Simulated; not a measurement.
# Run report: Zr2HBr2, single-point calculation

System: Zr2HBr2 (C2/m, 10 atoms in the cell).
Method: DFT, PBE, plane waves, PAW, no spin polarisation.

The structure derives from a Materials Project entry.

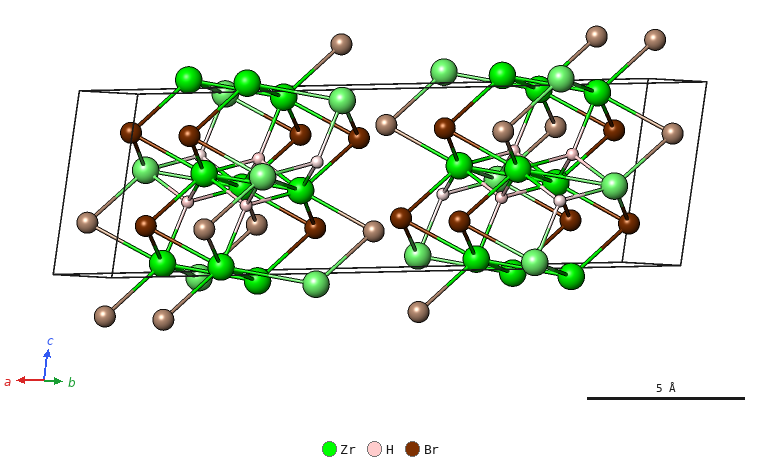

Figure 1. The input geometry (ball-and-stick view of the cell 2 times as large as that of the calculation, set on its symmetry axes, seen at an oblique angle; neighbours outside the cell are drawn fainter). Near neighbours in the crystal (not all of them lie inside the picture): Zr has 3 Br at 2.73 to 2.80 Å, 1 H at 2.17 Å and 2 Zr at 3.10 Å; Zr has 3 Br at 2.74 to 2.75 Å, 3 H at 2.09 to 2.10 Å and 2 Zr at 3.14 Å; H has 4 Zr at 2.09 to 2.17 Å; Br has 3 Zr at 2.73 to 2.80 Å.

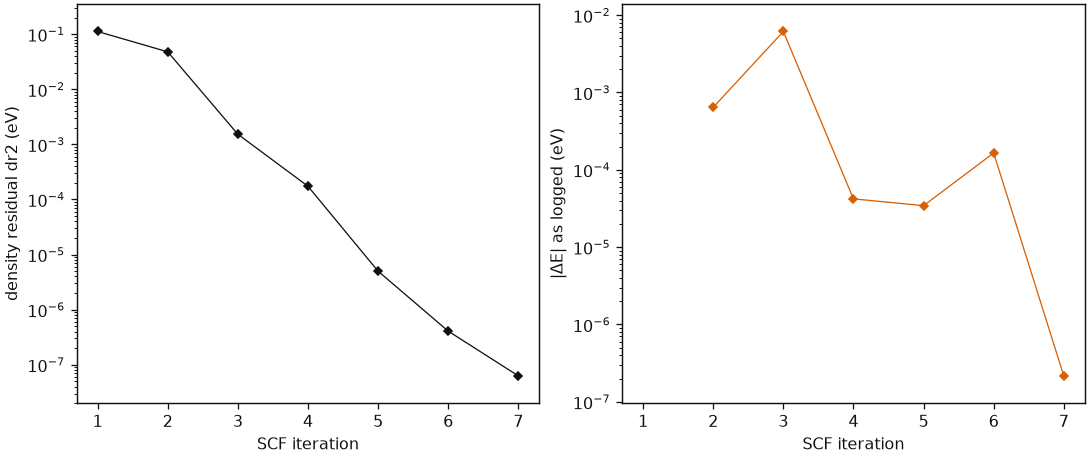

Figure 2. Convergence of the self-consistent field: density residual dr2 and size of the energy change against the SCF iteration. The residual falls at every step.

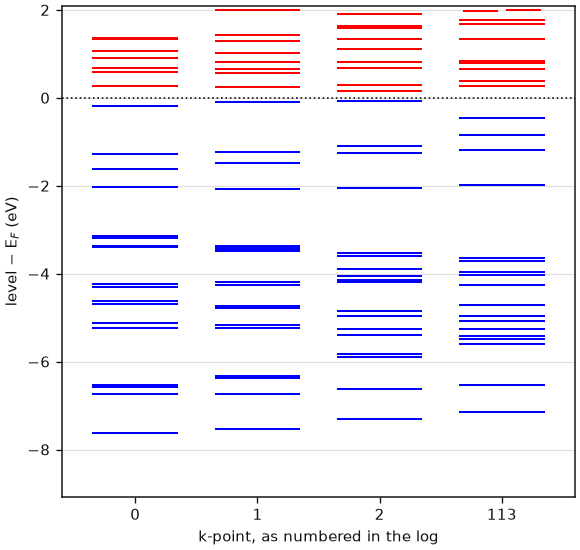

Figure 3. Kohn–Sham levels near the Fermi level (dotted) at the few k-points that the log prints; levels within 0.02 eV of each other stand side by side. The system is metallic on the full mesh.

The input and output of the run follow.

The input
```yaml
crystal:
  lattice:
    - [10.7063554294, -1.7801765983, 0.0923400618]
    - [10.7063554294, 1.7801765983, 0.0923400618]
    - [-1.035601523, 0.0, 5.8576207712]
  atoms:
    - { symbol: Zr, position: [0.8099213554, 0.8099213554, 0.0466228866] }
    - { symbol: Zr, position: [0.1900786446, 0.1900786446, 0.9533771134] }
    - { symbol: Zr, position: [0.6887454816, 0.6887454816, 0.4541554618] }
    - { symbol: Zr, position: [0.3112545184, 0.3112545184, 0.5458445382] }
    - { symbol: H, position: [0.7811046031, 0.7811046031, 0.3797983406] }
    - { symbol: H, position: [0.2188953969, 0.2188953969, 0.6202016594] }
    - { symbol: Br, position: [0.8983535773, 0.8983535773, 0.7647657551] }
    - { symbol: Br, position: [0.1016464227, 0.1016464227, 0.2352342449] }
    - { symbol: Br, position: [0.5991442604, 0.5991442604, 0.7336767035] }
    - { symbol: Br, position: [0.4008557396, 0.4008557396, 0.2663232965] }
basis:
  ecutwfc: 420
  xc_grid: 2
kpoints:
  mp_grid: { grid: [8, 8, 6] }
hamiltonian:
  xc: pbe
scf:
  occupations: { method: gaussian, width: 0.1 }
output:
  forces: true
  eigenvalues: true
  stress: true
```

Launched with:
```bash
dft run input.yaml --threads 2 --pin off --max-ram 5120MiB --backend cpu --events-out ev --progress --plain --runs-dir out
```

Output
```
basis.fft_grid_basis auto: the FFT boxes are laid along the combinations [[1, -1, 0], [0, 1, 0], [0, 0, 1]] of the cell's own vectors, 3.560, 10.854 and 5.948 Å long. The dense box has 24×75×40 points. Along the cell's own vectors, as sized, it would have 75×75×40, 3.12 times as many. Of the 4 symmetry operations that the crystal satisfies within crystal.symmetry.tolerance (time reversal apart; of a slab, those that keep its plane) the dense box along the cell's own vectors carries 4, and the one as laid loses 2 of those. basis.fft_grid_basis: typed keeps the cell's own vectors: state it where this run's energies or levels are differenced outside the engine with another run's, or held beside a run that keeps those vectors.
Engine: dft, x86_64-unknown-linux-gnu
Pseudopotentials: kind: paw
Pseudopotential: Zr, paw, valence charge 12, recommended cutoff 420 eV (normal), Zr.paw
Pseudopotential: H, paw, valence charge 1, recommended cutoff 420 eV (normal), H.paw
Pseudopotential: Br, paw, valence charge 7, recommended cutoff 420 eV (normal), Br.paw
Functional definition: PBE
  parameter kappa = 0.804
  parameter beta = 0.06672455060314922
  exchange = pbe_x(kappa = kappa, mu = beta*pi^2/3)
  correlation = pbe_c(beta = beta)
Crystal: 10 atoms, lattice volume = 223.624 Å³
Basis set: ecut = 420 eV, 4345 PW (Γ), FFT grids on a1−a2, a2, a3, exchange–correlation on 48×150×80 points (8 copies of the dense FFT grid, shifted against one another)
Bands: 49, of which v1, the nominal top of the filled ones, is band 39 counted from 1 (38 counted from 0)
Symmetry: 4 space group operations
Space group: C2/m (ITA 12), of the structure as read, at distance tolerance 6.1e-5 Å
k-points: 114 of 384
Non-local potential: Zr, projectors of the file, l = 0: 3, l = 1: 2, l = 2: 2, l = 3: 2
Non-local potential: H, projectors of the file, l = 0: 2, l = 1: 1
Non-local potential: Br, projectors of the file, l = 0: 2, l = 1: 2, l = 2: 2
PAW form: soft (Blöchl's): semilocal exchange-correlation on the pseudo side does not see the compensation charge
PAW one-centre angular grid: Zr, 590 points (default); XC on 64 Gauss nodes
PAW one-centre angular grid: H, 110 points (default); XC on 64 Gauss nodes
PAW one-centre angular grid: Br, 110 points (default); XC on 64 Gauss nodes
Initial density: superposition of atomic densities (neutral atoms: chi_scale 0, normalization atom), corrected by the library's trained network
Initial wavefunctions: pseudopotential atomic-orbital guess
Functional: x = pbe(κ = 0.804, μ = 0.2195149727645171), c = pbe(β = 0.06672455060314922)
SCF iter   1: F=—  HF=-27909.213172 eV  |F-HF|=—  |Δ(HF+E_count)|=         —  Δρ=5.00e-3  dr2=1.12e-1  ethr=1.77e-3  ⟨swp⟩=6.6  Hψ=23908  notcnv=0  defer=3
preconditioner: auto → LDOS  [metal: Δε(μ)=0.014 eV  Ē_g=8.015 eV  σ=0.100 eV  W_gap=0.08  n_scr=46 (ndim 8)  ℏωp=16.8 eV  f_vac=0.122  D(μ)=2.87/eV (n_scr^D=12)  β→1.0]
SCF iter   2: F=—  HF=-27909.212529 eV  |F-HF|=—  |Δ(HF+E_count)|=   6.43e-4  Δρ=2.41e-3  dr2=4.79e-2  ethr=1.44e-4  ⟨swp⟩=2.0  Hψ=9069  notcnv=0  defer=180
SCF iter   3: F=—  HF=-27909.206386 eV  |F-HF|=—  |Δ(HF+E_count)|=   6.14e-3  Δρ=5.00e-4  dr2=1.53e-3  ethr=6.14e-5  ⟨swp⟩=2.6  Hψ=7249  notcnv=0  defer=180
SCF iter   4: F=—  HF=-27909.206344 eV  |F-HF|=—  |Δ(HF+E_count)|=   4.21e-5  Δρ=1.79e-4  dr2=1.74e-4  ethr=1.96e-6  ⟨swp⟩=2.0  Hψ=7307  notcnv=0  defer=180
SCF iter   5: F=—  HF=-27909.206310 eV  |F-HF|=—  |Δ(HF+E_count)|=   3.44e-5  Δρ=4.78e-5  dr2=5.00e-6  ethr=2.23e-7  ⟨swp⟩=2.0  Hψ=7391  notcnv=0  defer=180
SCF iter   6: F=—  HF=-27909.206145 eV  |F-HF|=—  |Δ(HF+E_count)|=   1.65e-4  Δρ=1.48e-5  dr2=4.08e-7  ethr=6.41e-9  ⟨swp⟩=2.2  Hψ=9762  notcnv=0  defer=28
SCF iter   7: F=-27909.206145 eV  HF=-27909.206145 eV  |F-HF|=1.59e-8  |Δ(HF+E_count)|=   2.17e-7  Δρ=5.06e-6  dr2=6.29e-8  ethr=1.28e-10  ⟨swp⟩=12.0  Hψ=27784  notcnv=0
SCF 1 converged in 7 iterations: F = -27909.206145 eV  dr2 = 6.29e-8
  greatest PAW one-centre occupation: 0.996 electrons in one spin orbital (limit 2), on the Zr atom at site 1 (counted from 0), in its partial waves of l = 0
SCF converged after 7 iterations
Free energy (F): -27909.206145 eV
Harris-Foulkes:  -27909.206145 eV  (|F-HF|=1.59e-8)
Internal energy: -27909.192294 eV  (E = F + TS)
E sigma→0 (E₀):  -27909.199220 eV
Entropy (-TS):   -0.013851 eV (-1.385 meV/atom)
Fermi energy:    8.806900 eV
--- Per-component energies (eV) ---
  E_band       = -651.865893
  E_kinetic    = 1894.675239
  E_local      = -6829.501904  (includes V_loc(G=0)·N_el)
  E_nonlocal   = 603.479212
  E_hartree    = 2626.022178
  E_xc         = -1724.266213
  E_vxc        = -1203.809425  (∫ρ·V_xc dr)
  E_paw        = -20803.670291  (= ΣΔE_a)
  E_vpaw       = -368.746514  (= ΣTr[D̂ρ^β])
  E_aug_tail   = -0.002309  (compensation charges beyond the density's cutoff)
  E_ewald      = -3675.928208
  E_smearing   = -0.013851  (= −TS)
  E_closure    = -0.000000  (closes the sum)
  Σ components = -27909.206145   (vs F -27909.206145, Δ=0.00e0)
--- Forces (eV/Å), atoms counted from 1 ---
  atom   1  Zr    -0.00109568     0.00000000    -0.00021526
  atom   2  Zr     0.00109568     0.00000000     0.00021526
  atom   3  Zr    -0.00011173     0.00000000    -0.00095564
  atom   4  Zr     0.00011173     0.00000000     0.00095564
  atom   5  H      0.00294020     0.00000000    -0.00408825
  atom   6  H     -0.00294020     0.00000000     0.00408825
  atom   7  Br     0.00415565     0.00000000     0.00074425
  atom   8  Br    -0.00415565     0.00000000    -0.00074425
  atom   9  Br     0.00048992     0.00000000     0.00058457
  atom  10  Br    -0.00048992     0.00000000    -0.00058457
  max |Σ_I F_I| component: 1.08e-19 eV/Å
--- Stress (GPa, compression-positive) ---
        0.043749       0.000000       0.004174
        0.000000       0.013294       0.000000
        0.004174       0.000000       0.007213
  P = ⅓ Tr σ = 0.0214 GPa (0.214 kbar)
--- Band table (eV; the first three rows and the last of 114) ---
  k-point 0: bands = ["-40.6386", "-40.5774", "-40.4280", "-40.3639", "-18.9603", "-18.7923", "-18.7355", "-18.6732", "-18.6441", "-18.5882", "-18.5415", "-18.3650", "-18.3646", "-18.3274", "-18.2541", "-18.2058", "-8.2928", "-8.2423", "-7.5379", "-7.5324", "1.1932", "2.0798", "2.2219", "2.2733", "3.5760", "3.6807", "4.1273", "4.1936", "4.4971", "4.5814", "5.4184", "5.4432", "5.6158", "5.6603", "6.7785", "7.1828", "7.5252", "8.6285", "9.0816", "9.3850", "9.4838", "9.7146", "9.8663", "10.1517", "10.1723", "10.9448", "11.1375", "11.8557", "11.8830"]
  k-point 1: bands = ["-40.6381", "-40.5771", "-40.4285", "-40.3642", "-18.9573", "-18.7659", "-18.7339", "-18.6589", "-18.6417", "-18.5869", "-18.5410", "-18.3935", "-18.3668", "-18.3493", "-18.2537", "-18.2072", "-8.2511", "-8.2047", "-7.5878", "-7.5804", "1.2839", "2.0762", "2.4246", "2.4864", "3.5726", "3.6465", "4.0302", "4.0709", "4.5447", "4.6295", "5.3256", "5.3559", "5.3996", "5.4418", "6.7422", "7.3273", "7.5658", "8.7040", "9.0527", "9.3805", "9.4594", "9.6259", "9.8167", "10.1111", "10.2266", "10.7965", "11.1386", "11.2771", "11.7564"]
  k-point 2: bands = ["-40.6372", "-40.5765", "-40.4295", "-40.3649", "-18.9512", "-18.7307", "-18.6945", "-18.6569", "-18.5981", "-18.5843", "-18.5402", "-18.4697", "-18.4052", "-18.3703", "-18.2534", "-18.2100", "-8.1404", "-8.1061", "-7.7129", "-7.7012", "1.5049", "2.1873", "2.9032", "2.9757", "3.4047", "3.5557", "3.8469", "3.9519", "4.6274", "4.6696", "4.7552", "4.9101", "5.2081", "5.2722", "6.7492", "7.5501", "7.7130", "8.7355", "8.9730", "9.1094", "9.4898", "9.6247", "9.9280", "10.1364", "10.4077", "10.4462", "10.7221", "11.1391", "11.1457"]
  k-point 113: bands = ["-40.6367", "-40.5761", "-40.4301", "-40.3652", "-18.9481", "-18.7291", "-18.6596", "-18.6238", "-18.5831", "-18.5526", "-18.5452", "-18.5399", "-18.4504", "-18.3721", "-18.2533", "-18.2114", "-8.0446", "-8.0261", "-7.8119", "-7.7962", "1.6560", "2.2684", "3.2055", "3.3294", "3.4008", "3.5561", "3.7290", "3.8546", "4.0850", "4.5510", "4.7734", "4.8486", "5.1075", "5.1616", "6.8164", "7.6174", "7.9640", "8.3562", "9.0712", "9.1969", "9.4657", "9.6096", "9.6484", "10.1367", "10.4852", "10.5759", "10.7824", "10.7987", "10.9510"]
```

Key numbers

| quantity | value |
| --- | --- |
| outcome | converged |
| space group (tolerance 0.01 Å) | C2/m (12) |
| electrons treated | 78 |
| free energy | −27909.2061 eV |
| Fermi energy | 8.807 eV |
| gap on the k-point mesh | none (metallic) |
| pressure | 0.02 GPa |
| largest force (length of the vector) | 0.005 eV/Å |
| hardware | 2 threads of Intel Xeon (Sapphire Rapids), 16 GiB of memory available, shared host |
| wall time | 21 s (CPU time 42 s) |
| peak memory | 1.1 GiB |

Settings chosen away from the usual ones: basis.xc_grid set to 2.
